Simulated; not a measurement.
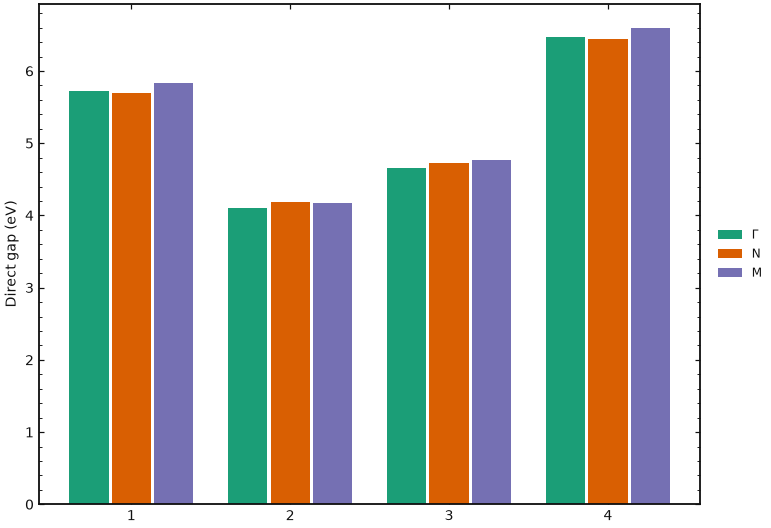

Direct gap at each named k point, by several methods on one cell of RbLaSiC4N8, space group I-4, 15 atoms in the primitive cell, relaxed with r2SCAN; a = 8.516 Å, c = 6.865 Å (tetragonal axes). All runs are without spin-orbit coupling and carry no moments. In reduced coordinates of the cell that was run, N is (0, 0.5, 0) and M is (−0.5, 0.5, 0.5). In some of the methods the smallest gap is indirect or lies off these points.

Which column is which method? They are HSE06, PBE0, r2SCAN and PBE.

1 is HSE06; 2 is PBE; 3 is r2SCAN; 4 is PBE0.

| method | program | Γ (eV) | N (eV) | M (eV) |
| --- | --- | --- | --- | --- |
| PBE | unnamed code | 4.10 | 4.19 | 4.17 |
| r2SCAN | unnamed code | 4.66 | 4.73 | 4.77 |
| HSE06 | unnamed code | 5.72 | 5.69 | 5.84 |
| PBE0 | unnamed code | 6.47 | 6.44 | 6.60 |

Does PBE0 open these direct gaps by one amount over PBE?

The shifts are +2.37 eV at Γ, +2.25 eV at N and +2.43 eV at M, and at points that aren't plotted +2.47 eV (X), +2.55 eV (P) and +2.47 eV (Z): over the named points that both runs hold, a spread of 0.30 eV on a mean of 2.42 eV, so one shift describes them only roughly.

Settings. PBE: built-in PAW set, 6×6×6 k mesh, 420 eV cutoff, Fermi-Dirac smearing of 0.02 eV. r2SCAN: built-in PAW set, 6×6×6 k mesh, 500 eV cutoff, fixed occupations. HSE06: built-in PAW set, 4×4×4 k mesh, 420 eV cutoff, fixed occupations. PBE0: built-in PAW set, 4×4×4 k mesh, 420 eV cutoff, fixed occupations.

The cell comes from a database of computed structures, and whether it is the stable form of this composition wasn't checked. r2SCAN, HSE06 and PBE0: the PAW data sets were made with another functional. PBE and r2SCAN: semilocal functionals put the empty 4f levels of La too low. LDA, GGA and most meta-GGA functionals understate gaps. Over all k points computed the smallest gap is 5.63 eV in HSE06 and 6.38 eV in PBE0, from the valence top at a point off the named ones to the conduction bottom at N. In reduced coordinates of the cell that was run, X is (0, 0, 0.5), P is (0.25, 0.25, 0.25) and Z is (0.412, 0.412, −0.412).

Wall time of the runs with 15 atoms in the input: r2SCAN single point, 16 s; PBE band structure, 31 s; PBE0 single point, 2.6 min; HSE06 single point, 3.4 min. They ran on one NVIDIA H100 GPU, with 2 threads of AMD EPYC 7R13 (Zen 3). The times give a sense of scale, and aren't a controlled comparison. The hosts were shared, and the program was a development build.
